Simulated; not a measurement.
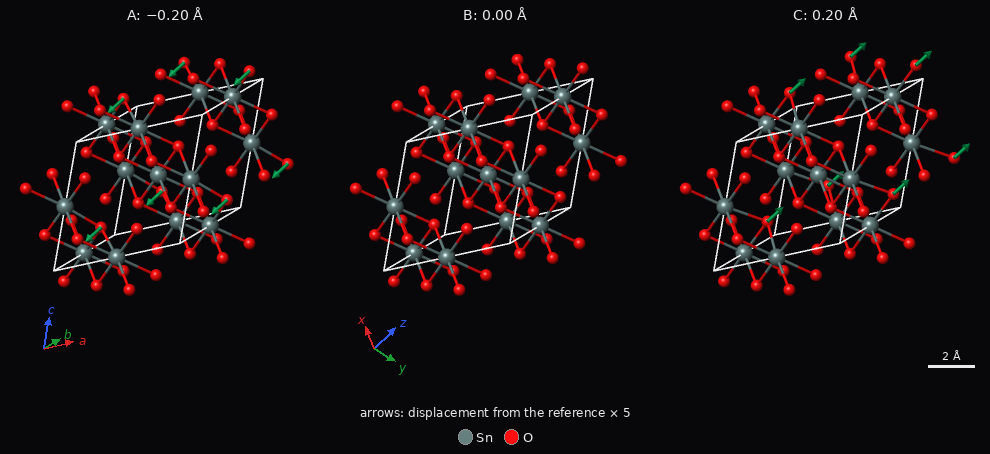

A scan of crystalline SnO₂ (R-3m): an O atom (one in each cell of 12 atoms) is moved along Cartesian [0 0 1], all else fixed. A ball-and-stick model of the cell of the calculation, seen slightly off an axis. Green arrows: displacements from the reference.

Level of theory: DFT r2SCAN, scalar-relativistic, plane waves, PAW. Settings: plane-wave cutoff 500 eV; k-point mesh 6 × 6 × 6; occupations gaussian; smearing width 0.05 eV; no spin polarisation. Energies (free energies at the smearing named) are counted from the relaxed crystal.

> Order these geometries by energy, lowest first.

Lowest first: B (the displacement 0.00 Å, 0.0 meV/cell), C (the displacement 0.20 Å, 229.7 meV/cell), A (the displacement −0.20 Å, 243.4 meV/cell). Over the whole scan: the lowest computed point lies at the displacement 0.00 Å (0.0 meV/cell). A fit over the points gives a curvature at zero of about 12 eV/Å². The well is nearly symmetric. At the highest point the shortest interatomic distance is 2.01 Å, against 2.09 Å in the reference. The distortion takes the space group from R-3m to R3m.

Time and hardware: 7 of the runs behind this (r2SCAN single point; inputs of 12 atoms) needed 39 to 69 s of wall time each (median 60 s), on one thread of Arm Neoverse V1. Launch command: `dft run input.yaml --threads 1 --pin off --max-ram 2560MiB --backend cpu --events-out ev --progress --plain --runs-dir out`. The hosts were shared with other jobs. The program was a development build.
